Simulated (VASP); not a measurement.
SnO

The calculation's input:

```
SYSTEM = SnO
PREC = Accurate
ENCUT = 520
EDIFF = 1E-7
ISMEAR = 0
SIGMA = 0.1
LREAL = .FALSE.
LASPH = .TRUE.
NELM = 100
ALGO = Fast
ISIF = 2
LWAVE = .FALSE.
LCHARG = .TRUE.
GGA = PE
LELF = .TRUE.
LVHAR = .TRUE.
NBANDS = 28
```

Command:

```sh
cat potpaw_PBE.64/Sn_d/POTCAR potpaw_PBE.64/O/POTCAR > POTCAR
mpirun -np 1 vasp_std > vasp.out
```

Below, planes, directions and counts refer to the conventional cell (a = 3.80 Å, b = 3.80 Å, c = 4.84 Å, α = 90.00°, β = 90.00°, γ = 90.00°).

Space group Pm; changed on purpose from its base cell (one atom moved); not relaxed (largest force 1.7 eV/Å); computed pressure about 6 GPa in this cell.

All numbers below come from Kohn-Sham DFT of a periodic cell, PBE, VASP PAW PBE potentials, recommended in VASP.

The density is the valence pseudo-density of a PAW calculation; it isn't the true density close to the nuclei.

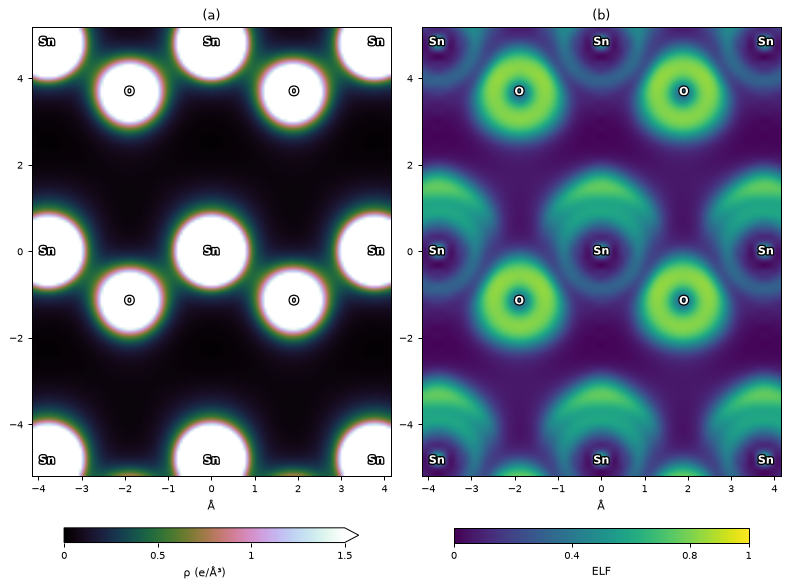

Figure 1. (a) valence electron density; (b) electron localisation function on the (100) plane of the conventional cell.

**Interpret the plot.**

Atoms in the plane: Sn and O.
Sn–O (2.22 Å): ρ at the midpoint is about 0.47 e/Å³; the ELF peaks at about 0.85 in the valence shell of O, 0.6 Å from its nucleus, and drops to about 0.25 between the two atoms: no localised pair shows between them.
Between the atoms the lowest density in this plane is 0.02 e/Å³.

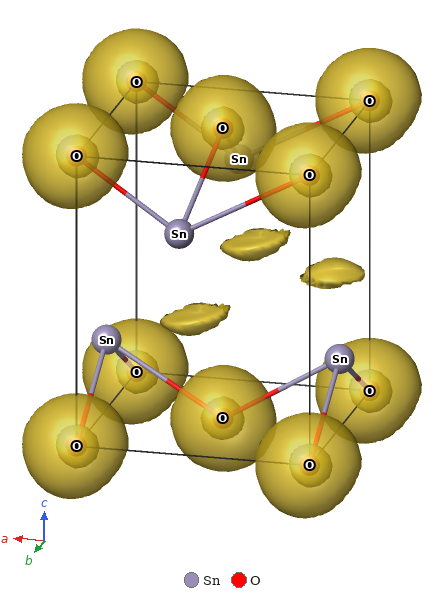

Figure 2. Isosurface of the electron localisation function at 0.7 (yellow), seen at an oblique angle. Core shells and regions of very low density are left out. Sticks mark near contacts.

**Describe the localisation domains.**

The ELF exceeds this value in two lobes on Sn, pointing away from the bonds (lone pairs) and two regions wrapped around O (the valence shell of each), counted in one cell of 4 atoms. Any copies at cell faces, edges or corners count once. Along the contacts the grid gives the following. Sn–O (2.03 Å): the ELF peaks at about 0.85 in the valence shell of O, 0.6 Å from its nucleus, and drops to about 0.35 between the two atoms.

Cost: the PBE single point behind this (4 atoms in its input) took 8.3 min of wall time on one MPI rank of Intel Xeon Platinum 8375C (Ice Lake). The host was shared with other jobs.
